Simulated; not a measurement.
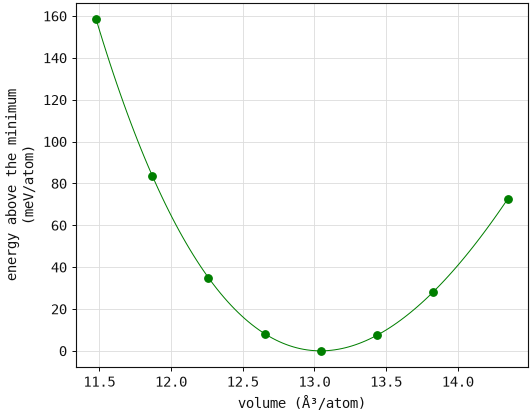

Plotted: energy above the minimum against volume.

How it was computed, with an electronic-structure code: third-order Birch-Murnaghan fit to density functional energies at scaled volumes of the given relaxed cell, shape and atoms relaxed at each volume (as far as symmetry leaves them free); energies count from the fitted minimum; plane waves with PAW datasets, Γ-centred k mesh. Level: r2SCAN, no spin polarisation.

### For which of these solids was it computed?
A. Ga₂O₃, C2/m (No. 12)
B. Ta₂O₅, Pmmm (No. 47)
C. SrB₆, Pm-3m (No. 221)

B, Ta₂O₅: energy above the minimum from 0.0 meV/atom to 158.4 meV/atom, V0 13.04 Å³/atom, B0 213 GPa. The others give: Ga₂O₃, energy above the minimum from −0.1 meV/atom to 54.8 meV/atom, V0 10.51 Å³/atom, B0 179 GPa; SrB₆, energy above the minimum from 0.0 meV/atom to 87.9 meV/atom, V0 10.5 Å³/atom, B0 153 GPa.

For SrB₆, limits of the calculation: a crossing between the sampled k points may be missed; the gap is small or closes, and spin-orbit coupling could change it.

For Ta₂O₅, limits of the calculation: a crossing between the sampled k points may be missed.

Time and hardware: 23 of the runs behind this (inputs of 7 to 10 atoms) needed 9.9 s to 4 min of wall time each (median 62 s), on 2 threads of various AMD EPYC, Arm Neoverse and Intel Xeon processors. The hosts were shared, and the program was a development build.
